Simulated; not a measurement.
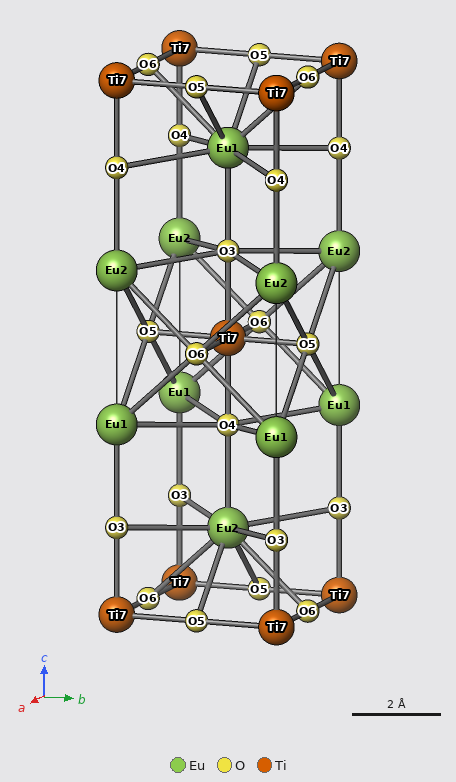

**Figure 1.** The input geometry (ball-and-stick view of the cell 2 times as large as that of the calculation, set on its symmetry axes, seen slightly off an axis; atoms are numbered from 1 in the order of the input). An atom can appear more than once, as a periodic image.

# Run report: Eu2TiO4, single-point calculation (part 1 of 2)

Eu2TiO4 (I4/mmm, 7 atoms in the cell), computed with DFT PBEsol+U, scalar-relativistic, plane waves, PAW, Ueff = 6 eV on Eu f; Ueff = 5 eV on Ti d, spin-polarised.

The structure derives from a Materials Project entry. Figures and captions count atoms from 1; the log counts them from 0 in places.

### The input
```yaml
crystal:
  lattice:
    - [-1.95090451, 1.95090451, 6.19886193]
    - [1.95090451, -1.95090451, 6.19886193]
    - [1.95090451, 1.95090451, -6.19886193]
  atoms:
    - { symbol: Eu, position: [0.35580794, 0.35580794, 0.0], spin: 7.0 }
    - { symbol: Eu, position: [0.64419206, 0.64419206, 0.0], spin: 7.0 }
    - { symbol: O, position: [0.16300337, 0.16300337, 0.0] }
    - { symbol: O, position: [0.83699663, 0.83699663, 0.0] }
    - { symbol: O, position: [0.5, 0.0, 0.5] }
    - { symbol: O, position: [0.0, 0.5, 0.5] }
    - { symbol: Ti, position: [0.0, 0.0, 0.0] }
basis:
  ecutwfc: 420
kpoints:
  mp_grid: { grid: [6, 6, 6] }
hamiltonian:
  xc: pbesol
  hubbard:
    sites:
      - { species: Eu, l: f, u_eff: 6.0 }
      - { species: Ti, l: d, u_eff: 5.0 }
scf:
  occupations: { method: gaussian, width: 0.1 }
  lower_state_search: "off"
output:
  forces: true
  stress: true
  eigenvalues: true
  populations: true
  hubbard: { sites: [{ species: Eu, l: f }] }
magnetization:
  spin_polarized: true
```

Machine: 8 threads of Intel Xeon (Granite Rapids), 32 GiB of memory available, shared host.

Launch command:
```bash
dft run input.yaml --threads 8 --pin off --max-ram 14336MiB --backend cpu --events-out ev --progress --plain --runs-dir out
```

### What the program printed
```
basis.fft_grid_basis auto: the FFT boxes are laid along the combinations [[1, 0, 1], [0, 1, 1], [0, 0, 1]] of the cell's own vectors, 3.902, 3.902 and 6.785 Å long. The dense box has 27×27×48 points. Along the cell's own vectors, as sized, it would have 48×48×48, 3.16 times as many. Of the 16 symmetry operations that the crystal satisfies within crystal.symmetry.tolerance (time reversal apart; of a slab, those that keep its plane) the dense box along the cell's own vectors carries 16, and the one as laid loses 12 of those. basis.fft_grid_basis: typed keeps the cell's own vectors: state it where this run's energies or levels are differenced outside the engine with another run's, or held beside a run that keeps those vectors.
Eu: projections on atomic orbitals take those of the free atom [Kr 4d10] 4f7 5s2 5p6 5d0 6s2, of charge +0.00 (hamiltonian.pseudopotentials.projection_atoms); the dataset's partial waves leave at most 1.0e-3 of an orbital's norm unspanned inside its sphere
O: projections on atomic orbitals take those of the free atom [He] 2s2 2p4, of charge +0.00 (hamiltonian.pseudopotentials.projection_atoms); the dataset's partial waves leave at most 1.9e-8 of an orbital's norm unspanned inside its sphere
Ti: projections on atomic orbitals take those of the free atom [Ne] 3s2 3p6 3d2 4s2, of charge +0.00 (hamiltonian.pseudopotentials.projection_atoms); the dataset's partial waves leave at most 4.1e-7 of an orbital's norm unspanned inside its sphere
Engine: dft, x86_64-unknown-linux-gnu
Pseudopotentials: kind: paw
Pseudopotential: Eu, paw, valence charge 17, recommended cutoff 420 eV (normal), Eu.paw
Pseudopotential: O, paw, valence charge 6, recommended cutoff 420 eV (normal), O.paw
Pseudopotential: Ti, paw, valence charge 12, recommended cutoff 420 eV (normal), Ti.paw
Functional definition: PBEsol
  exchange = pbesol_x
  correlation = pbesol_c
Crystal: 7 atoms, lattice volume = 94.372 Å³
Basis set: ecut = 420 eV, 1897 PW (Γ), FFT grids on a1+a3, a2+a3, a3, exchange–correlation on 54×54×96 points (8 copies of the dense FFT grid, shifted against one another)
Bands: 51, of which v1, the nominal top of the filled ones, is band 35 counted from 1 (34 counted from 0)
Symmetry: 16 space group operations
Space group: I4/mmm (ITA 139), of the structure as read, at distance tolerance 4.6e-5 Å
Magnetic group: BNS 139.531 (UNI 1191), of the structure as read, at distance tolerance 4.6e-5 Å
k-points: 30 of 216
Non-local potential: Eu, projectors of the file, l = 0: 3, l = 1: 2, l = 2: 2, l = 3: 3
Non-local potential: O, projectors of the file, l = 0: 2, l = 1: 2, l = 2: 1
Non-local potential: Ti, projectors of the file, l = 0: 3, l = 1: 2, l = 2: 3, l = 3: 1
PAW form: soft (Blöchl's): semilocal exchange-correlation on the pseudo side does not see the compensation charge
PAW frozen core: Eu, regenerated for the run's functional, and the local potential with it (the file was generated under x = pbe(κ = 0.804, μ = 0.2195149727645171), c = pbe(β = 0.06672455060314922))
PAW frozen core: O, regenerated for the run's functional, and the local potential with it (the file was generated under x = pbe(κ = 0.804, μ = 0.2195149727645171), c = pbe(β = 0.06672455060314922))
PAW frozen core: Ti, regenerated for the run's functional, and the local potential with it (the file was generated under x = pbe(κ = 0.804, μ = 0.2195149727645171), c = pbe(β = 0.06672455060314922))
PAW one-centre angular grid: Eu, 590 points (default); XC on 64 Gauss nodes
PAW one-centre angular grid: O, 110 points (default); XC on 64 Gauss nodes
PAW one-centre angular grid: Ti, 590 points (default); XC on 64 Gauss nodes
Initial density: superposition of atomic densities (chi_scale 0.1, normalization cell, long waves kept (reshape's long-wave potential 0.29 eV rms))
Starting moments: Σ|m| = 14 μB on 2 of 7 sites
Initial wavefunctions: pseudopotential atomic-orbital guess
Functional: x = pbesol(κ = 0.804, μ = 0.12345679012345678), c = pbesol(β = 0.046)
SCF iter   1: F=—  HF=-22050.609022 eV  |F-HF|=—  |Δ(HF+E_count)|=         —  Δρ=2.82e-1 (↑2.82e-1 ↓2.31e-1)  dr2=1.20e1  dr2_m=5.56e1  M=13.943 μB ∫|m|=14.347 μB  β_m=1.00  ethr=3.10e-3  ⟨swp⟩=5.9  Hψ=11536  notcnv=0  defer=4
preconditioner: auto → Kerker (q_TF=auto, 2.596 Å⁻¹)  [metal: Δε(μ)=0.051 eV  Ē_g=13.541 eV  σ=0.100 eV  W_gap=0.27  n_scr=32 (ndim 8)  ℏωp=29.1 eV  f_vac=0.000  D(μ)=1.05/eV (n_scr^D=2)]
spin=Collinear: Kerker preconditioning applied to the charge; magnetization (m = ρ↑ − ρ↓) channel mixes plain (no charge-response kernel on spin).
SCF iter   2: F=—  HF=-22036.736697 eV  |F-HF|=—  |Δ(HF+E_count)|=    1.39e1  Δρ=4.86e-2 (↑4.86e-2 ↓3.05e-2)  dr2=6.74e0  dr2_m=7.74e-1  M=13.934 μB ∫|m|=14.247 μB  β_m=1.00  ethr=3.10e-3  ⟨swp⟩=3.1  Hψ=7433  notcnv=0  defer=351
SCF iter   3: F=—  HF=-22041.169810 eV  |F-HF|=—  |Δ(HF+E_count)|=    4.43e0  Δρ=1.77e-2 (↑1.77e-2 ↓1.42e-2)  dr2=1.70e0  dr2_m=2.34e-2  M=13.999 μB ∫|m|=14.301 μB  β_m=1.00  ethr=3.10e-3  ⟨swp⟩=4.1  Hψ=6751  notcnv=0  defer=346
SCF iter   4: F=—  HF=-22046.704026 eV  |F-HF|=—  |Δ(HF+E_count)|=    5.53e0  Δρ=1.17e-2 (↑1.10e-2 ↓1.17e-2)  dr2=6.16e-1  dr2_m=7.32e-3  M=14.000 μB ∫|m|=14.313 μB  β_m=1.00  ethr=2.43e-3  ⟨swp⟩=3.5  Hψ=6302  notcnv=0  defer=323
SCF iter   5: F=—  HF=-22050.152800 eV  |F-HF|=—  |Δ(HF+E_count)|=    3.45e0  Δρ=5.71e-3 (↑5.71e-3 ↓5.19e-3)  dr2=1.16e-1  dr2_m=6.05e-3  M=14.000 μB ∫|m|=14.314 μB  β_m=0.30  ethr=8.80e-4  ⟨swp⟩=3.6  Hψ=6093  notcnv=0  defer=324
SCF iter   6: F=—  HF=-22051.543239 eV  |F-HF|=—  |Δ(HF+E_count)|=    1.39e0  Δρ=4.67e-3 (↑4.67e-3 ↓4.58e-3)  dr2=5.60e-2  dr2_m=8.54e-3  M=14.000 μB ∫|m|=14.311 μB  β_m=0.30  ethr=1.65e-4  ⟨swp⟩=2.6  Hψ=5927  notcnv=0  defer=324
SCF iter   7: F=—  HF=-22052.269699 eV  |F-HF|=—  |Δ(HF+E_count)|=   7.26e-1  Δρ=5.43e-3 (↑5.43e-3 ↓3.36e-3)  dr2=2.25e-2  dr2_m=1.24e-2  M=14.000 μB ∫|m|=14.307 μB  β_m=0.30  ethr=8.01e-5  ⟨swp⟩=2.4  Hψ=5690  notcnv=0  defer=324
SCF iter   8: F=—  HF=-22052.583730 eV  |F-HF|=—  |Δ(HF+E_count)|=   3.14e-1  Δρ=3.27e-3 (↑3.27e-3 ↓2.73e-3)  dr2=3.99e-3  dr2_m=7.10e-3  M=14.000 μB ∫|m|=14.307 μB  β_m=0.30  ethr=3.21e-5  ⟨swp⟩=2.1  Hψ=5612  notcnv=0  defer=327
SCF iter   9: F=—  HF=-22052.724759 eV  |F-HF|=—  |Δ(HF+E_count)|=   1.41e-1  Δρ=2.59e-3 (↑2.59e-3 ↓2.29e-3)  dr2=1.31e-3  dr2_m=4.79e-3  M=14.000 μB ∫|m|=14.307 μB  β_m=0.30  ethr=5.71e-6  ⟨swp⟩=2.5  Hψ=4760  notcnv=0  defer=327
SCF iter  10: F=—  HF=-22052.795220 eV  |F-HF|=—  |Δ(HF+E_count)|=   7.05e-2  Δρ=1.95e-3 (↑1.71e-3 ↓1.95e-3)  dr2=2.63e-4  dr2_m=2.83e-3  M=14.000 μB ∫|m|=14.308 μB  β_m=0.30  ethr=1.88e-6  ⟨swp⟩=2.2  Hψ=4914  notcnv=0  defer=327
Mixer restart at iter 10: flushing history
spin-set hold released at iteration 10 (site moments contracting): the magnetisation degrees of freedom join the quasi-Newton model from the next iteration; the mixer history was flushed
SCF iter  11: F=—  HF=-22052.830556 eV  |F-HF|=—  |Δ(HF+E_count)|=   3.53e-2  Δρ=1.61e-3 (↑1.24e-3 ↓1.61e-3)  dr2=4.62e-4  dr2_m=1.68e-3  M=14.000 μB ∫|m|=14.308 μB  β_m=0.65  ethr=3.75e-7  ⟨swp⟩=2.5  Hψ=5227  notcnv=0  defer=327
SCF iter  12: F=—  HF=-22052.867234 eV  |F-HF|=—  |Δ(HF+E_count)|=   3.67e-2  Δρ=1.01e-3 (↑1.01e-3 ↓3.26e-4)  dr2=3.59e-4  dr2_m=3.60e-4  M=14.000 μB ∫|m|=14.308 μB  β_m=0.55  ethr=3.75e-7  ⟨swp⟩=3.1  Hψ=6080  notcnv=0  defer=327
SCF iter  13: F=—  HF=-22052.866994 eV  |F-HF|=—  |Δ(HF+E_count)|=   2.40e-4  Δρ=2.77e-4 (↑2.77e-4 ↓2.74e-4)  dr2=4.91e-5  dr2_m=5.77e-5  M=14.000 μB ∫|m|=14.309 μB  β_m=0.78  ethr=3.75e-7  ⟨swp⟩=2.1  Hψ=4589  notcnv=0  defer=324
SCF iter  14: F=—  HF=-22052.867042 eV  |F-HF|=—  |Δ(HF+E_count)|=   4.87e-5  Δρ=9.32e-5 (↑9.32e-5 ↓4.44e-5)  dr2=9.34e-6  dr2_m=2.90e-6  M=14.000 μB ∫|m|=14.309 μB  β_m=0.89  ethr=7.01e-8  ⟨swp⟩=2.2  Hψ=4796  notcnv=0  defer=324
SCF iter  15: F=—  HF=-22052.867042 eV  |F-HF|=—  |Δ(HF+E_count)|=   1.93e-7  Δρ=1.39e-5 (↑1.39e-5 ↓1.28e-5)  dr2=1.44e-6  dr2_m=2.63e-8  M=14.000 μB ∫|m|=14.309 μB  β_m=0.94  ethr=1.33e-8  ⟨swp⟩=2.3  Hψ=4078  notcnv=0  defer=324
SCF iter  16: F=—  HF=-22052.867042 eV  |F-HF|=—  |Δ(HF+E_count)|=   1.30e-7  Δρ=9.38e-6 (↑9.38e-6 ↓9.14e-6)  dr2=5.59e-7  dr2_m=1.96e-9  M=14.000 μB ∫|m|=14.309 μB  β_m=0.89  ethr=2.06e-9  ⟨swp⟩=2.6  Hψ=4765  notcnv=0  defer=324
SCF iter  17: F=—  HF=-22052.867042 eV  |F-HF|=—  |Δ(HF+E_count)|=   6.23e-8  Δρ=4.86e-6 (↑4.86e-6 ↓4.60e-6)  dr2=1.20e-7  dr2_m=3.98e-10  M=14.000 μB ∫|m|=14.309 μB  β_m=0.91  ethr=7.99e-10  ⟨swp⟩=2.0  Hψ=3470  notcnv=0  defer=324
SCF iter  18: F=-22052.867042 eV  HF=-22052.867042 eV  |F-HF|=1.08e-8  |Δ(HF+E_count)|=   1.76e-8  Δρ=2.16e-6 (↑2.16e-6 ↓1.88e-6)  dr2=1.80e-8  dr2_m=3.96e-10  M=14.000 μB ∫|m|=14.309 μB  ethr=1.43e-10  ⟨swp⟩=16.6  Hψ=16649  notcnv=0
SCF 1 converged in 18 iterations: F = -22052.867042 eV  dr2 = 1.80e-8
  greatest PAW one-centre occupation: 1.000 electrons in one spin orbital (limit 2), on the Eu atom at site 1 (counted from 0), in its partial waves of l = 0
```

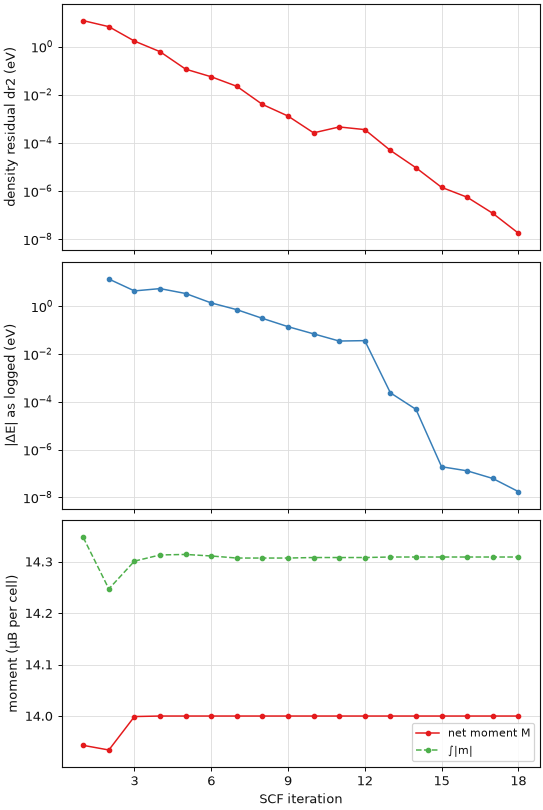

**Figure 2.** Convergence of the self-consistent field: density residual dr2, size of the energy change and magnetic moment against the SCF iteration. The residual falls almost steadily, with no more than small rises. The net moment stays at 14.0 μB per cell.

```
SCF converged after 18 iterations
Magnetization: 14.0000 μB (42.0000 up, 28.0000 down)
Absolute magnetization: 14.3094 μB (∫|ρ↑−ρ↓|, with the PAW one-centre terms)
Spin contamination: 0.0168 ħ² per cell (⟨S²⟩ above its minimum at these occupations)
Per-site moments (μB) at R_I (Å): [(6.6691593122688975, 0.9860143498449916), (6.669159312268896, 0.9860143498449919), (-0.050087766287665966, 0.8336091924226308), (-0.05008776628766573, 0.8336091924226307), (-0.026051250880596424, 0.804748110375), (-0.026051250880595827, 0.804748110375), (0.0446745102151084, 0.804748110375)]
Free energy (F): -22052.867042 eV
Harris-Foulkes:  -22052.867042 eV  (|F-HF|=1.08e-8)
Internal energy: -22052.867042 eV  (E = F + TS)
E sigma→0 (E₀):  -22052.867042 eV
Fermi energy:    13.034514 eV
```

Timing: the PBEsol+U single point behind this (7 atoms in its input) took 3 s on 8 threads of Intel Xeon 6975P-C (Granite Rapids). The machine was shared with other jobs. The program was a development build.
